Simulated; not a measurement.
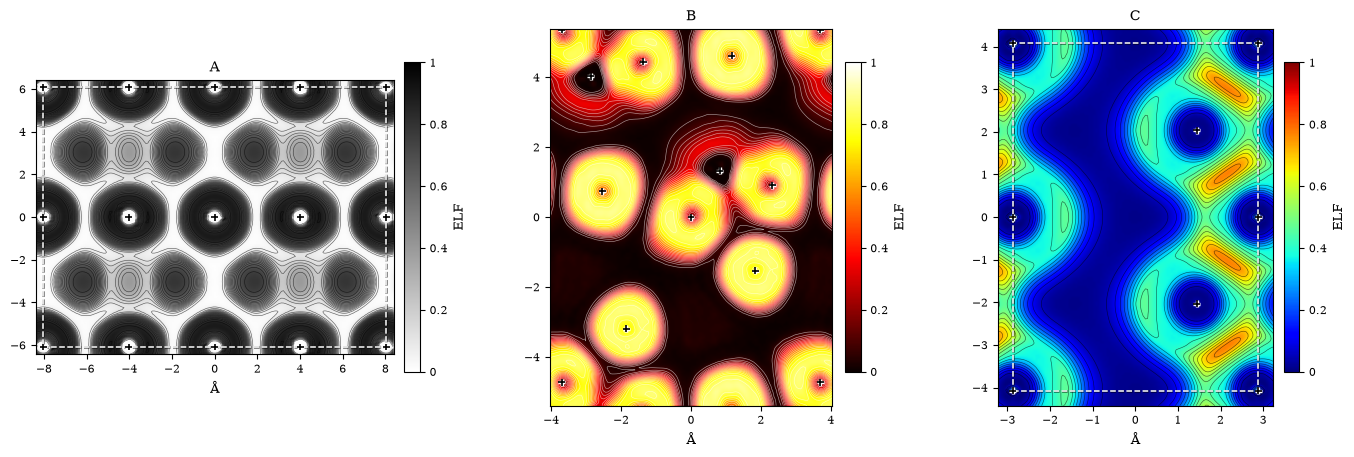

The ELF of 3 systems, each on a plane through atoms (crosses mark nuclei in the plane).

Computed with DFT PBE, scalar-relativistic, plane waves, PAW.

System 1: CsPb2Br5, the (11̄0) plane of the conventional cell. Space group I4/mcm; a cell that goes back to a database of computed crystals (as listed there, or changed since), not necessarily the ambient phase.

```xyz
32
Lattice="8.6075 0.0000 0.0000 0.0000 8.6075 0.0000 0.0000 0.0000 16.0687" Properties=species:S:1:pos:R:3 pbc="T T T"
Cs    0.0000    0.0000   12.0515
Cs    4.3038    4.3038    4.0172
Cs    0.0000    0.0000    4.0172
Cs    4.3038    4.3038   12.0515
Pb    2.8451    1.4586    8.0344
Pb    7.1489    5.7624    0.0000
Pb    1.4586    2.8451    0.0000
Pb    5.7624    7.1489    8.0344
Pb    2.8451    7.1489    0.0000
Pb    7.1489    2.8451    8.0344
Pb    5.7624    1.4586    0.0000
Pb    1.4586    5.7624    8.0344
Br    0.0000    0.0000    8.0344
Br    4.3038    4.3038    0.0000
Br    0.0000    0.0000    0.0000
Br    4.3038    4.3038    8.0344
Br    1.3198    2.9840    6.0494
Br    5.6235    7.2877   14.0837
Br    2.9840    1.3198    1.9850
Br    7.2877    5.6235   10.0193
Br    2.9840    1.3198   14.0837
Br    7.2877    5.6235    6.0494
Br    1.3198    2.9840   10.0193
Br    5.6235    7.2877    1.9850
Br    5.6235    1.3198    6.0494
Br    1.3198    5.6235   14.0837
Br    7.2877    2.9840    1.9850
Br    2.9840    7.2877   10.0193
Br    2.9840    7.2877    6.0494
Br    7.2877    2.9840   14.0837
Br    1.3198    5.6235    1.9850
Br    5.6235    1.3198   10.0193
```

System 2: KCaPO4, the (010) plane of the conventional cell. Space group Pnma; changed on purpose from its base cell (volume × 1.06, shape and atoms relaxed).

System 3: Ge, the (011) plane of the conventional cell. Space group Fd-3m.

Which map belongs to which system?

Answer. Panel A is system 1, CsPb2Br5: the plane holds Cs and Br. Panel B is system 2, KCaPO4: the plane holds O, Ca, K and P. P–O (1.56 Å): the ELF peaks at about 0.85 between the atoms. Panel C is system 3, Ge: the plane holds Ge. Ge–Ge (2.49 Å): the ELF peaks at about 0.75 between the atoms.

Wall time of the runs: PBE cell relaxation (2 runs, 2 to 16 atoms), 28 to 34 s each on 1 to 8 threads; PBE fixed-volume relaxation (28 atoms), 3.6 min on 8 threads. They ran on Arm Neoverse V1 or Intel Xeon 6975P-C (Granite Rapids). Launch command of the longest: `dft run input.yaml --threads 8 --pin off --max-ram 22528MiB --backend cpu --events-out ev --progress --plain --runs-dir out`. This isn't a like-for-like benchmark. The hosts were shared, so the times are rough. The program was a development build.
